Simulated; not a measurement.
System: rocksalt LuSe, space group Fm-3m (No. 225), 2 atoms in the primitive cell. The cell is scaled at fixed shape and fractional positions; at the middle volume, cubic a = 5.576 Å. Computed with an electronic-structure code: PBE, all-electron LAPW, no spin polarisation, no spin-orbit coupling, 8×8×8 k mesh, Fermi-Dirac smearing of 0.05 eV.

It is a metal. At 21.67 Å³/atom some levels near the Fermi level are L single above at +1.61 eV, X single above at +1.16 eV and K single below at −0.64 eV (named by k point, degeneracy and side).

> How does each level move against the Fermi level from 20.37 Å³/atom to 22.97 Å³/atom?

L single above goes from +1.77 to +1.47 eV, X single above goes from +1.50 to +0.86 eV and K single below goes from −0.68 to −0.60 eV.

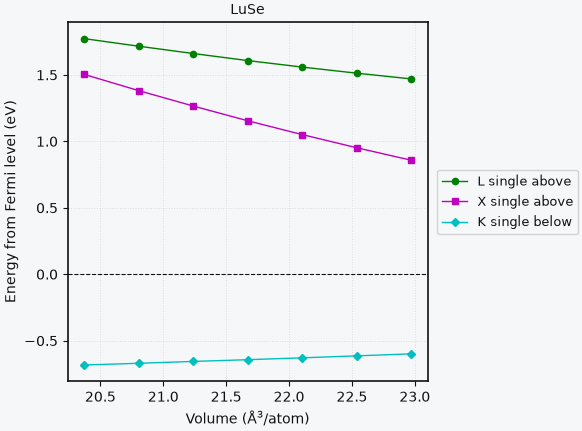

Levels at named k points against volume, from the Fermi level of each run. Each is named by its point, its degeneracy (spin aside) and its side of the Fermi level at the middle volume, where it is the nearest level on that side.

| volume | L single above (eV) | X single above (eV) | K single below (eV) |
| --- | --- | --- | --- |
| 20.37 Å³/atom | 1.77 | 1.50 | −0.68 |
| 20.80 Å³/atom | 1.72 | 1.38 | −0.67 |
| 21.24 Å³/atom | 1.66 | 1.27 | −0.66 |
| 21.67 Å³/atom | 1.61 | 1.16 | −0.64 |
| 22.10 Å³/atom | 1.56 | 1.05 | −0.63 |
| 22.54 Å³/atom | 1.51 | 0.95 | −0.61 |
| 22.97 Å³/atom | 1.47 | 0.86 | −0.60 |

An odd number of electrons without spin polarisation forces a metal. Spin-orbit coupling is left out, which matters for Lu and Se. Semilocal functionals put the filled 4f levels of Lu too high. The Fermi level is that of this mesh and smearing. The pressure runs from 10 to −2 GPa along the series.

Time and hardware: 7 timed runs behind this (PBE single point; inputs of 2 atoms) needed 6.2 to 7.1 s of wall time each (median 7 s), on one thread of Intel Xeon 6975P-C (Granite Rapids). Launch command: `dft run input.yaml --threads 1 --pin off --max-ram 3072MiB --backend cpu --events-out ev --progress --plain --runs-dir out`. The hosts were shared, so the times are rough. The program was a development build.
